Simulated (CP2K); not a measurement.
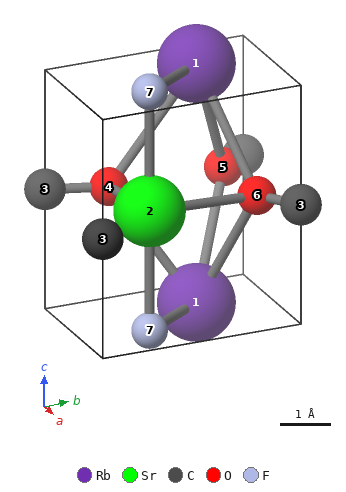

Figure 1. The input geometry (ball-and-stick view of the cell of the calculation, seen slightly off an axis; atoms are numbered from 1 in the order of the input). An atom can appear more than once, as a periodic image.

## Single-point calculation of RbSrCO$_{3}$F

RbSrCO$_{3}$F (P-6m2, 7 atoms in the cell), computed with DFT, PBE, Gaussian and plane waves, basis DZVP-MOLOPT-SR-GTH, GTH potentials (CP2K 2026.2).

The structure derives from an entry of the Crystallography Open Database. The geometry comes from this level: r2SCAN (a point of a series of volumes). It belongs to a series of runs on one base structure; here: volume +6%.

### The program's output
```
ju4mti

 CP2K| version string:                                       CP2K version 2026.2
 CP2K|            -lib tblite libvori libbqb
 CP2K| Input file name                                                   run.inp

 GLOBAL| Force Environment number                                              1
 GLOBAL| Cholesky decomposition library                                ScaLAPACK
 GLOBAL| Direct generalized diagonalization requested                          F
 GLOBAL| Matrix multiplication library                                 ScaLAPACK

 GENERATE|  Preliminary Number of Bonds generated:                             0
 GENERATE|  Achieved consistency in connectivity generation.

 *******************************************************************************
 *******************************************************************************
 **                                                                           **
 **     #####                         ##              ##                      **
 **    ##   ##            ##          ##              ##                      **
 **   ##     ##                       ##            ######                    **
 **   ##     ##  ##   ##  ##   #####  ##  ##   ####   ##    #####    #####    **
 **   ##     ##  ##   ##  ##  ##      ## ##   ##      ##   ##   ##  ##   ##   **
 **   ##  ## ##  ##   ##  ##  ##      ####     ###    ##   ######   ######    **
 **    ##  ###   ##   ##  ##  ##      ## ##      ##   ##   ##       ##        **
 **     #######   #####   ##   #####  ##  ##  ####    ##    #####   ##        **
 **           ##                                                    ##        **
 **                                                                           **
 **                                                ... make the atoms dance   **
 **                                                                           **
 **                      J. Chem. Phys. 152, 194103 (2020)                    **
 **                                                                           **
 *******************************************************************************

 TOTAL NUMBERS AND MAXIMUM NUMBERS

  Total number of            - Atomic kinds:                                   5
                             - Atoms:                                          7
                             - Shell sets:                                     7
                             - Shells:                                        37
                             - Primitive Cartesian functions:                 38
                             - Cartesian basis functions:                    100
                             - Spherical basis functions:                     93

  Maximum angular momentum of- Orbital basis functions:                        2
                             - Local part of the GTH pseudopotential:          2
                             - Non-local part of the GTH pseudopotential:      3

 SCF PARAMETERS         Density guess:                                    ATOMIC
                        --------------------------------------------------------
                        max_scf:                                              80
                        max_scf_history:                                       0
                        max_diis:                                              4
                        --------------------------------------------------------
                        eps_scf:                                        1.00E-06
                        eps_scf_history:                                0.00E+00
                        eps_diis:                                       1.00E-01
                        eps_eigval:                                     1.00E-05
                        --------------------------------------------------------
                        level_shift [a.u.]:                             0.000000
                        added MOs                                        13    0
                        --------------------------------------------------------
                        Mixing method:                            BROYDEN_MIXING
                                                charge density mixing in g-space
                        --------------------------------------------------------
                        Smear method:                                FERMI_DIRAC
                        Electronic temperature [K]:                        232.0
                        Electronic temperature [a.u.]:                  7.35E-04
                        Accuracy threshold:                             1.00E-10
                        --------------------------------------------------------
                        No outer SCF

 Extrapolation method: initial_guess

 Number of electrons:                                                         48
 Number of occupied orbitals:                                                 24
 Number of molecular orbitals:                                                37

 Number of orbital functions:                                                 93
 Number of independent orbital functions:                                     93

 SCF WAVEFUNCTION OPTIMIZATION

  ------------------------------------------------------------------------------
     1 NoMix/Diag. 0.30E+00    1.1     1.92869671      -133.2101855720 -1.33E+02
     2 Broy./Diag. 0.30E+00    1.6     0.23581814      -127.9172900484  5.29E+00
     3 Broy./Diag. 0.30E+00    1.7     0.06662378      -132.3895112568 -4.47E+00
     4 Broy./Diag. 0.30E+00    1.8     0.03106463      -133.2031652983 -8.14E-01
     5 Broy./Diag. 0.30E+00    1.7     0.00713403      -133.1068890197  9.63E-02
     6 Broy./Diag. 0.30E+00    1.7     0.00332958      -133.1933839240 -8.65E-02
     7 Broy./Diag. 0.30E+00    1.6     0.00066527      -133.1858492176  7.53E-03
     8 Broy./Diag. 0.30E+00    1.7     0.00034291      -133.1926228036 -6.77E-03
     9 Broy./Diag. 0.30E+00    1.6     0.00015336      -133.1973347189 -4.71E-03
    10 Broy./Diag. 0.30E+00    1.7     0.00007759      -133.1966142243  7.20E-04
    11 Broy./Diag. 0.30E+00    1.6     0.00005838      -133.1956908936  9.23E-04
    12 Broy./Diag. 0.30E+00    1.7     0.00000262      -133.1955994780  9.14E-05
    13 Broy./Diag. 0.30E+00    1.7     0.00000498      -133.1956134608 -1.40E-05
    14 Broy./Diag. 0.30E+00    1.7     0.00000181      -133.1956113177  2.14E-06
    15 Broy./Diag. 0.30E+00    1.6     0.00000095      -133.1956159055 -4.59E-06

  *** SCF run converged in    15 steps ***

  Electronic density on regular grids:        -47.9999999951        0.0000000049
  Core density on regular grids:               47.9999999972       -0.0000000028
  Total charge density on r-space grids:        0.0000000021
  Total charge density g-space grids:           0.0000000021

  Overlap energy of the core charge distribution:               0.00000007864109
  Self energy of the core charge distribution:               -307.62780636354142
  Core Hamiltonian energy:                                     81.22024920208263
  Hartree energy:                                             118.46463371700916
  Exchange-correlation energy:                                -25.25269253972606
  Electronic entropic energy:                                  -0.00000000000000
  Fermi energy:                                                 0.19407224951201

  Total energy:                                              -133.19561590553457
  Total energy (extrapolated to T->0):                       -133.19561590553457

 ENERGY| Total FORCE_EVAL ( QS ) energy [hartree]           -133.195620574036525

 FORCES| Atomic forces [hartree/bohr]
 FORCES|   Atom     x               y               z               |f|
 FORCES|      1 -2.56575094E-07  1.64881513E-07 -1.09966952E-15   3.04986380E-07
 FORCES|      2 -3.87111432E-09 -9.53896162E-09  4.80647862E-15   1.02945284E-08
 FORCES|      3  2.56645745E-08 -6.19514439E-09  5.48127894E-16   2.64017083E-08
 FORCES|      4  3.01933029E-07 -1.19959255E-02  5.46925198E-15   1.19959255E-02
 FORCES|      5 -1.03884355E-02  5.99788388E-03  7.02626001E-15   1.19955910E-02
 FORCES|      6  1.03886897E-02  5.99771207E-03  6.94053252E-15   1.19957253E-02
 FORCES|      7 -1.34813617E-07  7.33696949E-08 -2.59940550E-15   1.53485581E-07
 FORCES| Sum     1.86554956E-07 -1.07050636E-07  2.10915760E-14
 FORCES| Total atomic force                                       2.15087401E-07

 STRESS| Analytical stress tensor [bar]
 STRESS|                        x                   y                   z
 STRESS|      x       -1.78858873816E+04  -7.34839113290E+00  -1.02232090257E-09
 STRESS|      y       -7.34839113290E+00  -1.78941975879E+04  -4.73986213692E-11
 STRESS|      z       -1.02232090257E-09  -4.73986213692E-11  -2.45228223499E+03
 STRESS| 1/3 Trace                                            -1.27441224015E+04
 STRESS| Determinant                                          -7.84861632072E+11

 STRESS| Eigenvectors and eigenvalues of the analytical stress tensor [bar]
 STRESS|                        1                   2                   3
 STRESS| Eigenvalues  -1.78984842698E+04  -1.78816006997E+04  -2.45228223499E+03
 STRESS|      x           0.503881585112      0.863772741052     -0.000000000000
 STRESS|      y           0.863772741052     -0.503881585112     -0.000000000000
 STRESS|      z           0.000000000000      0.000000000000      1.000000000000
```

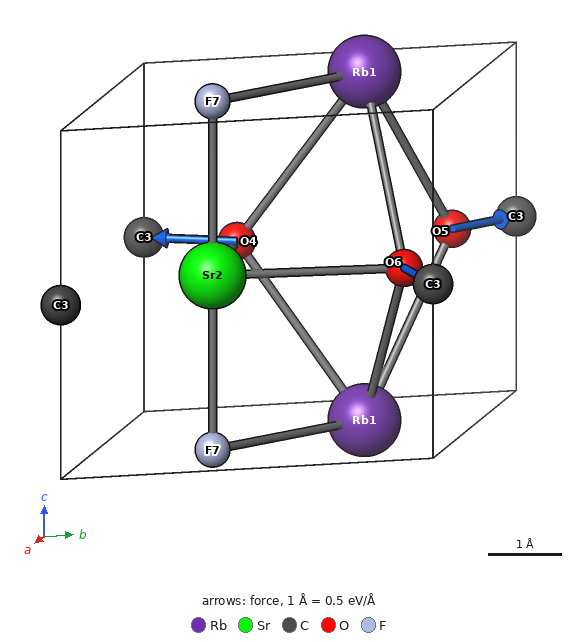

Figure 2. Forces on the atoms as blue arrows (ball-and-stick view of the cell of the calculation, seen slightly off an axis; atoms are numbered from 1 in the order of the input). The largest act on all 3 O atoms (0.62 eV/Å). The geometry is not a stationary point of this energy.

This output came from the following input.

### Input file
```
&GLOBAL
 PROJECT run
 RUN_TYPE ENERGY_FORCE
 PRINT_LEVEL LOW
&END GLOBAL
&FORCE_EVAL
 METHOD QS
 STRESS_TENSOR ANALYTICAL
 &DFT
  BASIS_SET_FILE_NAME BASIS_MOLOPT
  POTENTIAL_FILE_NAME GTH_POTENTIALS
  &QS
   EXTRAPOLATION USE_GUESS
  &END QS
  &MGRID
   CUTOFF 700
   REL_CUTOFF 50
  &END MGRID
  &XC
   &XC_FUNCTIONAL PBE
   &END XC_FUNCTIONAL
  &END XC
  &KPOINTS
   SCHEME MONKHORST-PACK 5 5 5
   SYMMETRY F
   FULL_GRID F
  &END KPOINTS
  &SCF
   ADDED_MOS 13
   EPS_SCF 1e-6
   MAX_SCF 80
   &DIAGONALIZATION
   &END DIAGONALIZATION
   &MIXING
    METHOD BROYDEN_MIXING
    ALPHA 0.3
   &END MIXING
   &SMEAR
    METHOD FERMI_DIRAC
    ELECTRONIC_TEMPERATURE [K] 232
   &END SMEAR
   &PRINT
    &ITERATION_INFO
    &END ITERATION_INFO
   &END PRINT
  &END SCF
 &END DFT
 &SUBSYS
  &CELL
   A 5.39455400 0.00000000 0.00000000
   B -2.69727700 4.67182081 0.00000000
   C 0.00000000 -0.00000000 4.88820686
  &END CELL
  &COORD
   SCALED
   Rb 0.33333333 0.66666667 -0.00000000
   Sr 0.66666667 0.33333333 0.50000000
   C -0.00000000 -0.00000000 0.50000000
   O 0.14066885 0.28133770 0.50000000
   O 0.14066885 0.85933115 0.50000000
   O 0.71866230 0.85933115 0.50000000
   F 0.66666667 0.33333333 -0.00000000
  &END COORD
  &KIND Rb
   BASIS_SET DZVP-MOLOPT-SR-GTH
   POTENTIAL GTH-PBE
  &END KIND
  &KIND Sr
   BASIS_SET DZVP-MOLOPT-SR-GTH
   POTENTIAL GTH-PBE
  &END KIND
  &KIND C
   BASIS_SET DZVP-MOLOPT-SR-GTH
   POTENTIAL GTH-PBE
  &END KIND
  &KIND O
   BASIS_SET DZVP-MOLOPT-SR-GTH
   POTENTIAL GTH-PBE
  &END KIND
  &KIND F
   BASIS_SET DZVP-MOLOPT-SR-GTH
   POTENTIAL GTH-PBE
  &END KIND
 &END SUBSYS
 &PRINT
  &STRESS_TENSOR
  &END STRESS_TENSOR
  &FORCES
  &END FORCES
 &END PRINT
&END FORCE_EVAL
```

Launch command:
```bash
cp2k.psmp -i run.inp
```

### Results in brief

```tsv
quantity	value
outcome	converged
space group (tolerance 0.01 Å)	P-6m2 (187)
free energy	−3624.4374 eV
pressure	−1.27 GPa
largest force (length of the vector)	0.617 eV/Å
hardware	2 threads of Arm Neoverse V2, 24 GiB of memory available, shared host
wall time	29 s (CPU time 50 s)
peak memory	0.63 GiB
```
